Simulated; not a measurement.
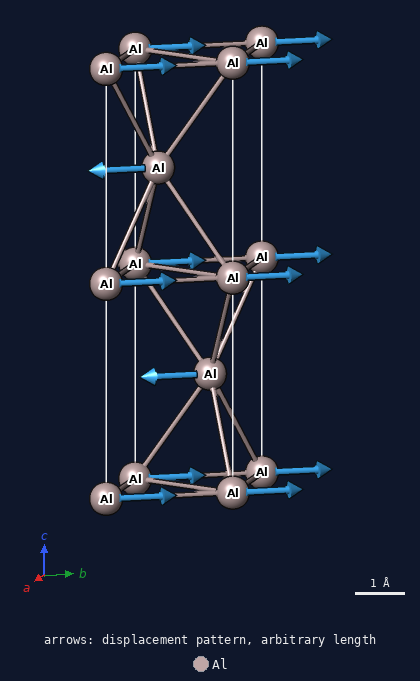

Phonons of a crystal of Al relaxed at 15 GPa, space group P6₃/mmc (No. 194), at the zone centre. The optical levels lie at 117 (×2), 143 (×2), 189 (×2), 290, 292, 411 cm⁻¹. One mode is drawn. The blue arrows give the relative displacements of the atoms. The picture is a ball-and-stick view of the cell of the calculation, seen slightly off an axis.

Computed with an electronic-structure code, DFT PBEsol, scalar-relativistic, plane waves, PAW. Settings: plane-wave cutoff 420 eV; k-point mesh 18 × 18 × 6; occupations fermi dirac; smearing width 0.15 eV; target pressure 15 GPa; no spin polarisation.

The frequencies depend somewhat on the k-mesh and the smearing.

Question: Which of these frequencies is the drawn mode's?

Answer: The level at 189 cm⁻¹. This is the E₁u mode (doubly degenerate; one member of the set is drawn), optical level 3 of 6, counted from below, infrared-active by symmetry. The Al (2a) sublattice moves against the Al (2c) sublattice, along b. In this calculation the crystal has no gap, so free carriers would screen its infrared response.

Time and hardware: the PBEsol phonon run behind this took 63 s (wall time) on one thread of Intel Xeon 6975P-C (Granite Rapids), with a peak memory of 1.4 GiB. The command was `dft run input.yaml --threads 1 --pin off --max-ram 3072MiB --backend cpu --events-out ev --progress --plain --runs-dir out`. The host was shared, and the program was a development build.
